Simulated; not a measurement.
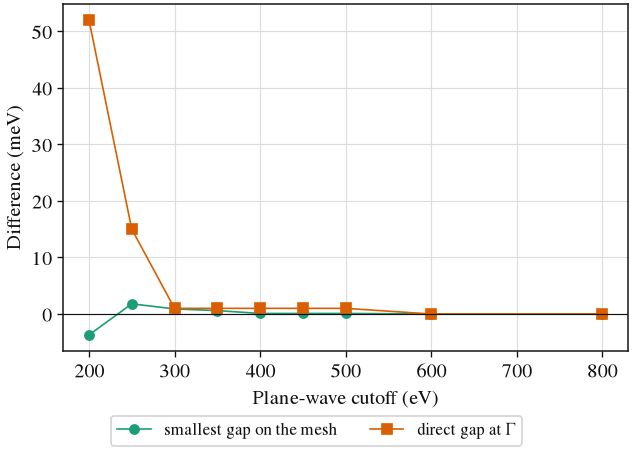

Gaps of BaS, space group P1, 2 atoms in the cell, atoms moved at random, drawn with an rms of 0.05 Å (a = 4.52 Å, b = 4.52 Å, c = 4.52 Å, α = 60.00°, β = 60.00°, γ = 60.00°) as the plane-wave cutoff is raised, all else fixed. The plot shows differences from the last run. Method: PBEsol, built-in PAW, no spin polarisation, no spin-orbit coupling, 5×5×5 k mesh, Methfessel-Paxton smearing of 0.05 eV.

How well are these gaps converged with the plane-wave cutoff?

The smallest gap on the mesh stays within 10 meV of the last run throughout. The direct gap at Γ starts +52 meV from the last run and stays within 10 meV of it from 300 eV on.

```
plane-wave cutoff  smallest gap on the mesh (eV)  direct gap at Γ (eV)
           200 eV                          2.199                 3.553
           250 eV                          2.205                 3.516
           300 eV                          2.204                 3.502
           350 eV                          2.204                 3.502
           400 eV                          2.203                 3.502
           450 eV                          2.203                 3.502
           500 eV                          2.203                 3.502
           600 eV                          2.203                 3.501
           800 eV                          2.203                 3.501
```

Spin-orbit coupling is left out, which matters for Ba. The PAW data sets were made with another functional. LDA, GGA and most meta-GGA functionals understate gaps.

Run times: 9 timed runs behind this took 1.2 to 6 s of wall time each (median 3 s), on 2 threads of Arm Neoverse V1. Launch command: `dft run input.yaml --threads 2 --pin off --max-ram 5632MiB --backend cpu --events-out ev --progress --plain --runs-dir out`. The hosts were shared, so the times are rough. The program was a development build.
